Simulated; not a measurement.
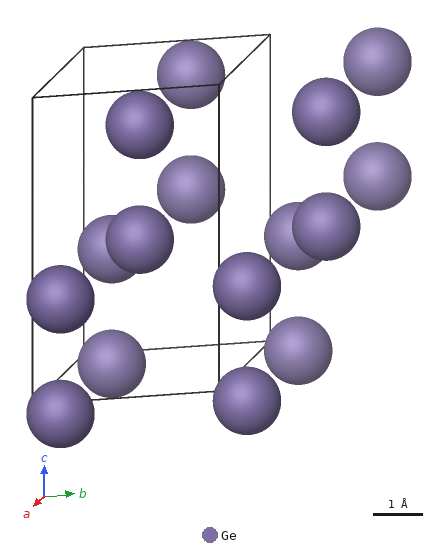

This is a crystal of Ge (set up in P6_3/mmc). A spheres-only model of the cell of the calculation, repeated 2 × 2 × 1 with one cell outlined, seen slightly off an axis.

The calculation used DFT r2SCAN, scalar-relativistic, plane waves, PAW. (plane-wave cutoff 500 eV; k-point mesh 12 × 12 × 6; occupations gaussian; smearing width 0.01 eV; no spin polarisation)

Change: Strain along c alone, −4.5 %, is applied. The other axes are held and the atoms relaxed.

What does the calculation give for the changed structure?

The drawn cell changes as follows: a = b unchanged at 3.996 Å, c 6.603 → 6.306 Å (−4.5 %); the volume changes by −4.5 %. The largest moves relative to the cell, 0.020 Å, are those of Ge atoms. Near-neighbour distances before and after: Ge–Ge 2.470 → 2.398 Å, Ge–Ge 2.452 → 2.427 Å. The space group stays P6_3/mmc (No. 194). It costs 27.4 meV per atom. The pressure goes from 0.0 to 3.8 GPa. The principal stresses (compression positive) are 8.9 GPa along c and 1.3 GPa across it. The gap on the k-mesh of 0.10 eV closes: the variant is metallic.

The changed structure in the same view:

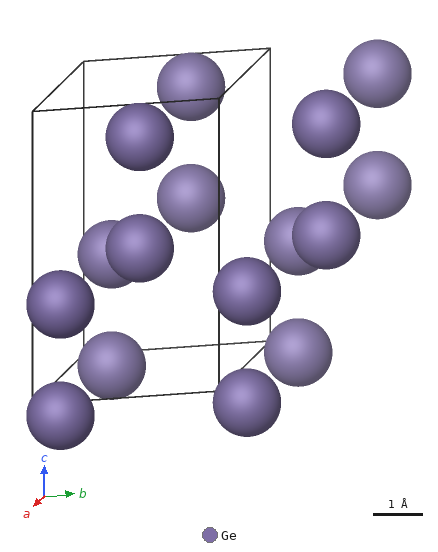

Wall-clock times with 4 atoms in the input, where recorded: r2SCAN single point, 46 s on one thread of Intel Xeon at 2.5 GHz (Skylake/Cascade Lake); r2SCAN relaxation, 73 s on one thread of Arm Neoverse V2. Each time covers all that its run computed. The hosts were shared, so the times are rough. The program was a development build.
